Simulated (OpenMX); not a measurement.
**Energy of Sc along an even scaling of the cell**

System: Sc (P6₃/mmc, 2 atoms in the cell).
Method: Kohn-Sham DFT of a periodic cell, PBE, OpenMX 2013 PBE set, no spin polarisation (OpenMX 3.8.5).

The 7 runs differ only in the geometry, by an even scaling of the cell at fixed fractional positions. The structure derives from an entry of the Crystallography Open Database.

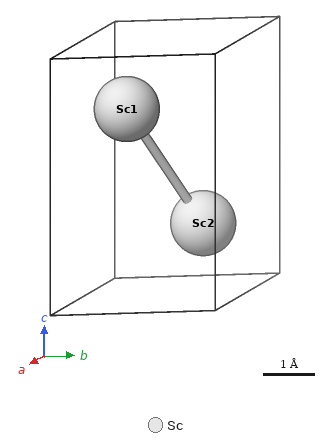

Figure 1. The structure of run 4 (ball-and-stick view of the cell of the calculation, seen slightly off an axis; atoms are numbered from 1 in the order of the input). An atom can appear more than once, as a periodic image.

## Input of run 4
```
System.CurrrentDirectory             ./
System.Name                          Sc
DATA.PATH                            ./DFT_DATA13
level.of.stdout                      1
level.of.fileout                     0
Species.Number                       1
<Definition.of.Atomic.Species
  Sc  Sc7.0-s2p2d1           Sc_PBE13
Definition.of.Atomic.Species>

Atoms.Number                         2
Atoms.SpeciesAndCoordinates.Unit     FRAC
<Atoms.SpeciesAndCoordinates
    1  Sc    0.6666666667    0.3333333333    0.7500000000   5.500  5.500
    2  Sc    0.3333333333    0.6666666667    0.2500000000   5.500  5.500
Atoms.SpeciesAndCoordinates>

Atoms.UnitVectors.Unit               Ang
<Atoms.UnitVectors
     3.3090000000    0.0000000000    0.0000000000
    -1.6545000000    2.8656780611    0.0000000000
     0.0000000000    0.0000000000    5.2733000000
Atoms.UnitVectors>

scf.XcType                           GGA-PBE
scf.SpinPolarization                 off
scf.ElectronicTemperature            580.226
scf.energycutoff                     400.0
scf.maxIter                          100
scf.EigenvalueSolver                 band
scf.Kgrid                            9 9 5
scf.Mixing.Type                      rmm-diisk
scf.Init.Mixing.Weight               0.05
scf.Min.Mixing.Weight                0.001
scf.Max.Mixing.Weight                0.3
scf.Mixing.History                   25
scf.Mixing.StartPulay                8
scf.criterion                        1.0e-8
scf.stress.tensor                    on
MD.Type                              nomd
Band.dispersion                      on
Band.Nkpath                          9
<Band.kpath
   17   0.000000  0.000000  0.000000    0.500000  0.000000  0.000000  G M
   10   0.500000  0.000000  0.000000    0.333333  0.333333  0.000000  M K
   20   0.333333  0.333333  0.000000    0.000000  0.000000  0.000000  K G
    9   0.000000  0.000000  0.000000    0.000000  0.000000  0.500000  G A
   17   0.000000  0.000000  0.500000    0.500000  0.000000  0.500000  A L
   10   0.500000  0.000000  0.500000    0.333333  0.333333  0.500000  L H
   20   0.333333  0.333333  0.500000    0.000000  0.000000  0.500000  H A
    9   0.500000  0.000000  0.500000    0.500000  0.000000  0.000000  L M
    9   0.333333  0.333333  0.000000    0.333333  0.333333  0.500000  K H
Band.kpath>
```

Command:
```bash
openmx Sc.dat -nt 1 > Sc.std
```

Run 3 has the same physical settings and fractional positions; its lattice vectors (Å) are:
```
   3.286791    0.000000    0.000000
  -1.643396    2.846445    0.000000
   0.000000    0.000000    5.237908
```

## Results, with one run withheld

| run | volume per atom (Å³) | free energy per atom, from the lowest run given (meV) |
| --- | --- | --- |
| 1 | 23.502 | 14.43 |
| 2 | 24.002 | 5.55 |
| 3 | 24.502 | ? |
| 4 | 25.002 | 0.00 |
| 5 | 25.502 | 2.79 |
| 6 | 26.002 | 8.89 |
| 7 | 26.502 | 17.93 |

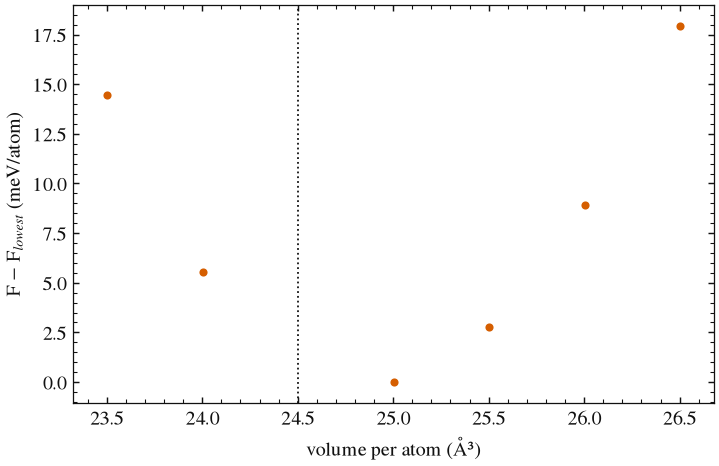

Figure 2. Free energy per atom of the runs given; the dotted line marks run 3.

What should run 3 give?

A cubic polynomial in V^(−2/3) (the Birch–Murnaghan form), fitted to the 6 runs given, misses them by at most 0.03 meV per atom. With x = V^(−2/3) − 0.11681 Å⁻², it reads F = 0.13806 − 875.36 x + 7.4315e+05 x² − 2.7471e+06 x³ (meV per atom). At run 3 it gives 0.83 meV per atom, and the run itself gives 0.80. The fit has its minimum at 24.860 Å³ per atom, where V d²F/dV² gives 58.3 GPa. Cell shape and fractional positions are held, so this is the stiffness under even scaling; the relaxed bulk modulus wasn't computed.

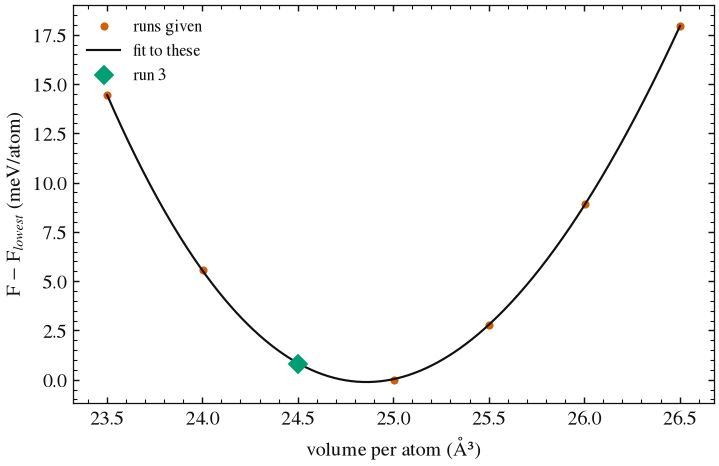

Figure 3. The fit and the withheld run.

## Some lines of the output (run 3)
```
[...]
  Cell_Volume =    330.696218059622 (Bohr^3)
        Total energy (Hartree) at MD = 1
   kloop=0
   kloop=1
   kloop=202
```

Notes: With a small basis of atomic orbitals these values can differ much from converged plane-wave results.

Wall time of the runs with 2 atoms in the input: PBE single point (6 runs), 26 to 32 s each; PBE band structure, 34 s. They ran on one thread of Arm Neoverse V1. This isn't a like-for-like benchmark. The hosts were shared with other jobs, which can slow a run.
